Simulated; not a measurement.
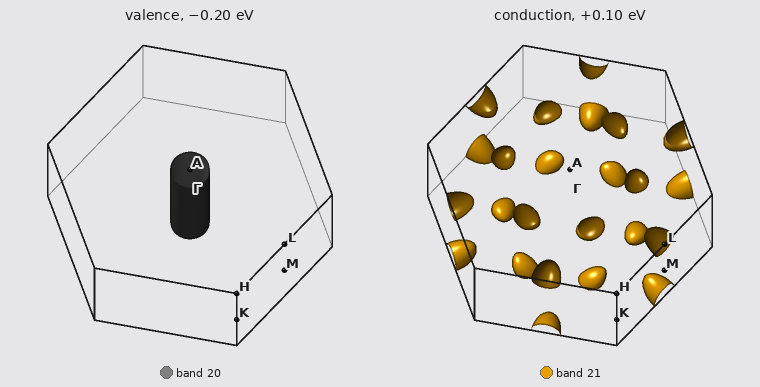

Ba$_{2}$H$_{3}$I (P-3m1): constant-energy surfaces at both band edges (energies from each edge).

All numbers here come from DFT PBE, scalar-relativistic, plane waves, PAW; levels and slopes on a dense k mesh at the converged density. No spin polarisation. Mesh 24×24×12, interpolated with the band slopes. The geometry was not relaxed. The cell comes from a database of computed structures, not from a measurement.

Masses come from a second pass at points close to the extrema; at the energies drawn a band may no longer be parabolic.

**What kind of gap has this crystal, and what size does the calculation give?**

The gap is indirect, 2.31 eV at this level of theory, which underestimates gaps and can reorder valleys that lie close.

**Give the valleys and their effective masses.**

Valence band (extrema up to 0.20 eV from the edge): one maximum at A, principal masses 0.27, 0.27 and 5.23 mₑ. Band 20 forms the valence edge. The surfaces also take in Γ, where this band lies 0.04 eV below its edge, so they needn't be separate pockets.
Conduction band (extrema up to 0.10 eV from the edge): three equivalent minima at L, principal masses 0.34, 0.42 and 1.26 mₑ; six equivalent minima on the H–A line, 0.06 eV above the edge, principal masses 0.38, 0.55 and 1.10 mₑ. Band 21 forms the conduction edge.

Spin-orbit coupling, left out here, can change the gap, its kind, the place of the band edges and the masses, since the compound holds Ba and I.

Timing: the run behind this (6 atoms in its input) needed 2.3 min on 2 threads of Arm Neoverse N1, with a peak memory of 1.3 GiB. The command was `dft run input.yaml --threads 2 --pin off --max-ram 5120MiB --backend cpu --events-out ev --progress --plain --runs-dir out`. The host was shared, and the program was a development build.
